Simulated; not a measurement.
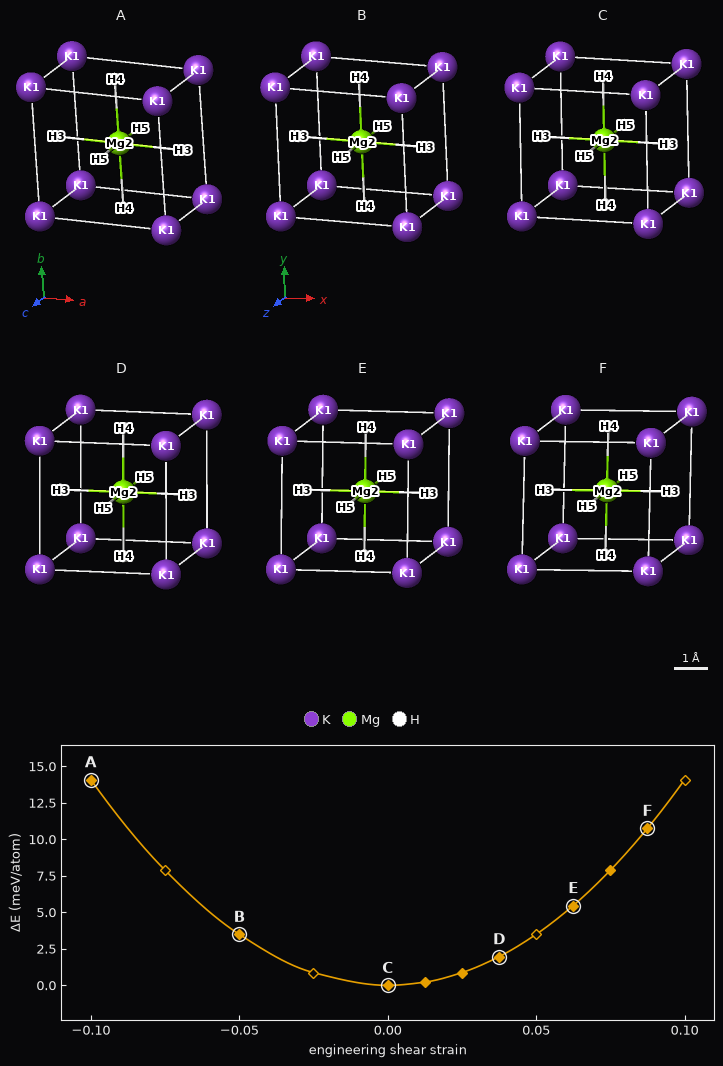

A scan of solid KMgH₃ (Pm-3m): the cell is strained in shear in the xy plane, with the atoms kept at their fractional coordinates. x, y and z are the Cartesian axes of the input. The lettered frames are marked on the plot. Hollow markers are points alike by symmetry, not computed again. Style: ball-and-stick. Shown: the cell of the calculation, along the c axis, with a slight tilt.

Level of theory: DFT LDA, scalar-relativistic, plane waves, PAW. Set-up: plane-wave cutoff 420 eV; k-point mesh 8 × 8 × 8; occupations gaussian; smearing width 0.05 eV; no spin polarisation. Energies (free energies at the smearing named) are counted from the cell as listed in its source, which wasn't relaxed.

> Describe the profile.

Of the computed points the lowest is at the strain 0.00, 0.0 meV/atom. The unrelaxed reference is under a pressure of −2.9 GPa. The distortion takes the space group from Pm-3m to Cmmm. At the strain −0.10 the cell of the drawing goes a 4.025 → 4.030 Å, b 4.025 → 4.030 Å, γ 90.0° → 95.7°.

Cost: 9 of the runs behind this (LDA single point; inputs of 5 atoms) took 3.5 to 4.9 s of wall time each (median 4.7 s), on one thread of Arm Neoverse V1 (where recorded). Some hosts were shared, so the times are rough. The program was a development build.
